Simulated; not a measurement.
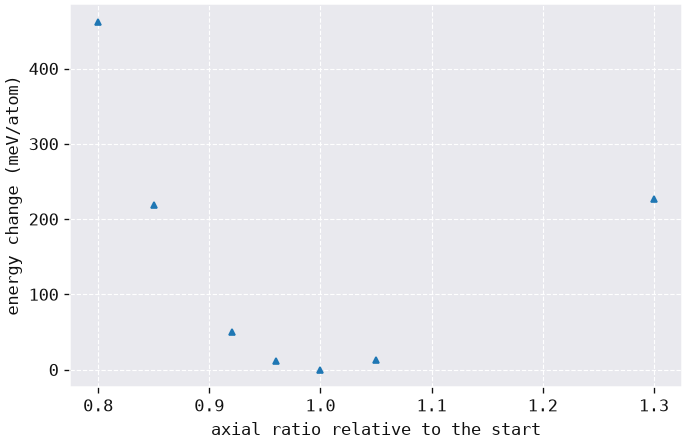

Plotted: energy change against relative axial ratio for SiNi, space group Pmmn (No. 59).

Starting cell:
```yaml
crystal:
  lattice:
    - [3.05528, 0.00000, 0.00000]
    - [0.00000, 3.25831, 0.00000]
    - [0.00000, 0.00000, 4.70939]
  atoms:
    - { symbol: Si, position: [0.50000, 0.50000, 0.84318] }
    - { symbol: Si, position: [0.00000, 0.00000, 0.15682] }
    - { symbol: Ni, position: [0.50000, 0.50000, 0.34231] }
    - { symbol: Ni, position: [0.00000, 0.00000, 0.65769] }
```

Method: deformation of a crystal at fixed volume, lengths along the axis scaled against those across it, fractional coordinates fixed, by plane-wave density functional theory with PAW datasets, free energies less that of the undisturbed cell; scalar-relativistic. Level: PBE, no spin polarisation.

wave cutoff 420 eV; k mesh 18×16×12; occupations Gaussian; smearing width 0.15 eV; k shift (0, 0, 0) (mesh steps); start relaxed; path axial; axis direction (0, 0, 1) (Cartesian unit vector).

The points at relative axial ratio 1.10 and 1.20 are left out of the plot. What values does the calculation give there?

| axial ratio relative to the start | energy change (meV/atom) |
| --- | --- |
| 1.10 | 42 |
| 1.20 | 126 |

Note: no spin polarisation, a magnetic state may lie lower; the atomic fractions, and in a volume scan the shape, are frozen while scaling, which makes layered, chain and framework solids too stiff.

Run times: 9 of the runs behind this (PBE single point; inputs of 4 atoms) needed 36 to 54 s of wall time each (median 40 s), on one thread of Arm Neoverse V1. Launch command: `dft run input.yaml --threads 1 --pin off --max-ram 2560MiB --backend cpu --events-out ev --progress --plain --runs-dir out`. The hosts were shared, so the times are rough. The program was a development build.
